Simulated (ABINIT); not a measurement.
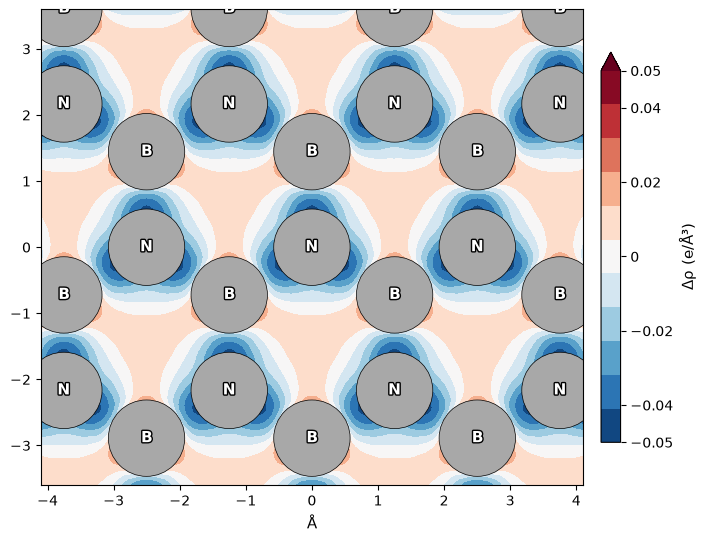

BN. Difference of the valence pseudo-densities of two functionals at the same geometry, on the (111) plane of the calculation cell: LDA less r2SCAN.

Space group R3m; a cell that goes back to a database of computed crystals (as listed there, or changed since), not necessarily the ambient phase.

Both computed with ABINIT (plane waves, PAW), on the same k-point mesh. Grey discs cover the atomic cores.

```
N B
1.0
     1.25112    0.72234    3.37293
    -1.25112    0.72234    3.37293
     0.00000   -1.44467    3.37293
N B
1 1
Direct
  0.66724 0.66724 0.66724
  0.00033 0.00033 0.00033
```

What does the difference map show?

Answer. Against r2SCAN, LDA gives less density around N (−0.020 e/Å³ on average at 0.8 Å from the nucleus) and a change of −0.034 e/Å³ at the midpoint of B–N.

Wall-clock times with 2 atoms in the input: LDA band structure, 51 s; r2SCAN band structure, 4.7 min. They ran on one thread of Arm Neoverse V1. Launch command: `abinit run.abi > log 2>&1`. This isn't a like-for-like benchmark. The hosts were shared, so the times are rough.
